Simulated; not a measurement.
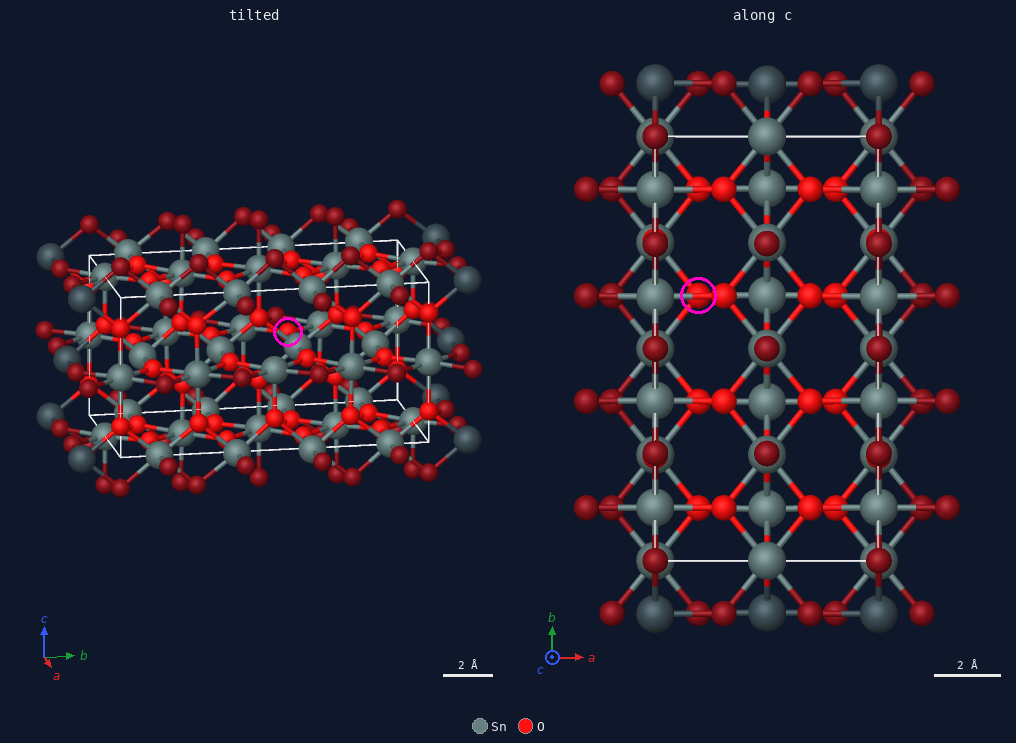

The figure gives a ball-and-stick picture of the atoms, viewed slightly off an axis and along the c axis. The drawn cell (a repeat of the simulation cell) is outlined; an atom on or near a face, edge or corner is repeated at each equivalent position. The first bonded neighbours in the surrounding cells are also shown, in fainter colours.

The composition is Sn8O15.

> What extended units do the bonds make?

The bonds build a three-dimensional framework.

> Describe the circled atom and its bonds.

It is an oxygen atom, bonded to three Sn at about 2.1 Å.

Starting structure: a structure listed in the Materials Project, repeated into a supercell with a point defect put in. The atoms were relaxed in a fixed cell with the program, DFT PBE, scalar-relativistic, plane waves, PAW.

Timing: the PBE relaxation behind this (23 atoms in its input) took 3.3 min of wall time on 8 threads of Arm Neoverse V1, with a peak memory of 2.1 GiB. The host was shared, so the time is rough. The program was a development build.
